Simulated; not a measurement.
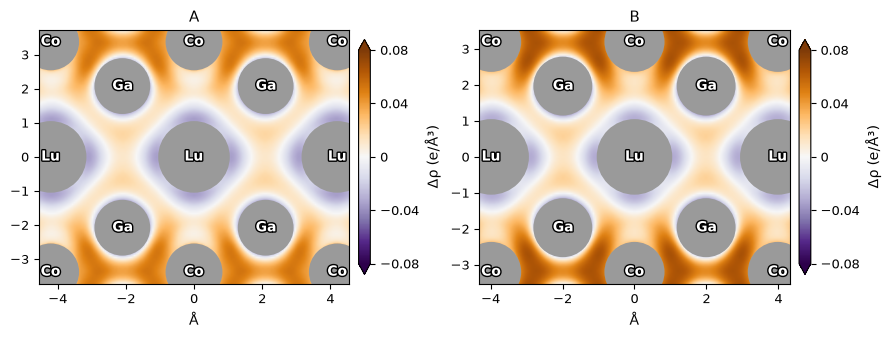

LuGa₅Co: deformation density on the (100) plane of the conventional cell at two volumes, with the same fractional coordinates and one colour scale. Grey discs cover the cores.

Space group P4/mmm; computed without spin polarisation. The cell comes from a database of computed structures, not from a measurement.

The calculation used DFT PBE, scalar-relativistic, plane waves, PAW.

Question: Which panel is the larger cell, by how much, and what changes?

Answer: A is the larger cell: B has 85 % of the volume of A.
From A to B, Co–Ga goes from 2.47 to 2.34 Å, and Δρ at its midpoint from +0.05 to +0.06 e/Å³.
From A to B, Ga–Ga goes from 2.60 to 2.46 Å, and Δρ at its midpoint from +0.04 to +0.05 e/Å³.
From A to B, Ga–Lu goes from 2.96 to 2.80 Å, and Δρ at its midpoint stays at about zero.
The pressure is −1 GPa in A and 20 GPa in B.
The rearranged charge is 0.19 e an atom in A and 0.19 e in B.
The scaled cell isn't relaxed: forces reach 0.5 eV/Å.

Run times: 82 s (base cell) and 94 s (scaled cell), on 2 threads of Arm Neoverse N1, on a shared host.
